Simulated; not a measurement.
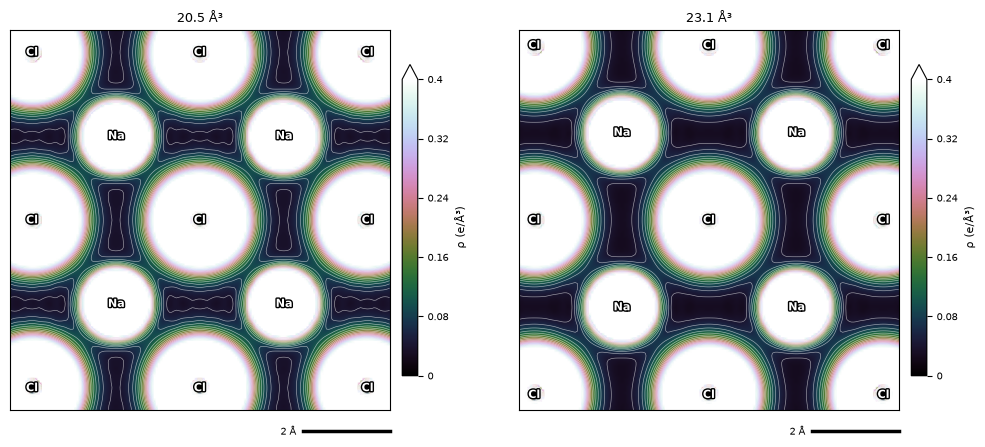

NaCl. The valence charge density (pseudo) of cells scaled evenly to different volumes (given per atom above each panel), on the (110) plane of each (indices in the axes of the cell below), at one length scale and on one colour scale.

A structure from a database of computed crystals, not necessarily the ambient phase.

All numbers below come from Kohn-Sham DFT of a periodic cell, r2SCAN, built-in PAW.

Core electrons are frozen (PAW), and the valence fields are smoothed inside the atomic spheres.

The largest cell:

```xyz
2
Lattice="0.0000 2.8489 2.8489 2.8489 0.0000 2.8489 2.8489 2.8489 0.0000" Properties=species:S:1:pos:R:3 pbc="T T T"
Cl    2.8489    2.8489    2.8489
Na    0.0000    0.0000    0.0000
```

| volume (Å³/atom) | Na–Cl contact in the plane (Å) | ρ at its midpoint (e/Å³) | pressure (GPa) | gap on the mesh (eV) | 
| --- | --- | --- | --- | --- |
| 20.50 | 2.737 | 0.159 | 2.4 | 6.29 | 
| 22.69 | 2.831 | ? | ? | ? | 
| 23.12 | 2.849 | 0.129 | −1.2 | 5.77 | 

Q: Estimate the missing row, and compare with the calculation.

A: Over the known rows ln ρ falls by 1.87 per Å of Na–Cl distance (the line through the two), which gives 0.133 e/Å³ at 2.831 Å; the calculation gives 0.133 e/Å³. For the pressure, a straight line in volume between the neighbouring rows gives −0.6 GPa; the calculation gives −0.7. For the gap on the mesh, a straight line in volume between the neighbouring rows gives 5.86 eV; the calculation gives 5.85.

Time and hardware: 3 timed runs behind this (r2SCAN single point; inputs of 2 atoms) took 1.9 to 2 s of wall time each, on one thread of Intel Xeon at 2.3 GHz. Launch command: `dft run input.yaml --threads 1 --pin off --max-ram 3584MiB --backend cpu --events-out ev --progress --plain --runs-dir out`. The hosts were shared with other jobs. The program was a development build.
